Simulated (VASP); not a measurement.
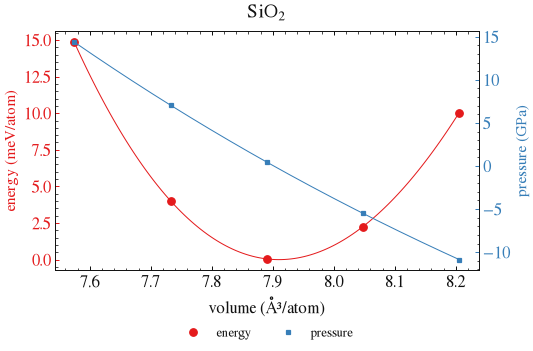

Plotted: energy and pressure against volume for SiO₂, space group P4_2/mnm (No. 136).

Cell as given: a = 4.199 Å, b = 4.199 Å, c = 2.685 Å, α = 90.00°, β = 90.00°, γ = 90.00°; 6 atoms.

Method: plane-wave DFT, no spin polarisation; energies at scaled volumes of the given cell, shape and fractions fixed, counted from the fit's minimum, third-order Birch-Murnaghan fit (VASP 6.6.1). Level: PBE with D3(BJ).

| setting | value |
| --- | --- |
| k mesh | 6×6×8 |
| occupations | Gaussian |
| smearing width | 0.02 eV |
| potentials | VASP PAW PBE potentials, recommended |
| wave cutoff | 520 eV |

Give the values behind the plot as a table.

```csv
volume (Å³/atom),energy (meV/atom),pressure (GPa)
7.5746,14.85,14.37
7.7324,4.03,7.05
7.8902,0.04,0.45
8.0480,2.26,-5.50
8.2058,10.03,-10.86
```

Limits of the calculation: the atomic fractions, and in a volume scan the shape, are frozen while scaling, which makes layered, chain and framework solids too stiff.

Time and hardware: 6 timed runs behind this (PBE+D3(BJ) equation of state; inputs of 6 atoms) needed 25 s to 2.3 min of wall time each (median 28 s), on 2 MPI ranks of Intel Xeon Platinum 8375C (Ice Lake). Launch command: `mpirun -np 2 vasp_std > vasp.out`. The hosts were shared with other jobs.
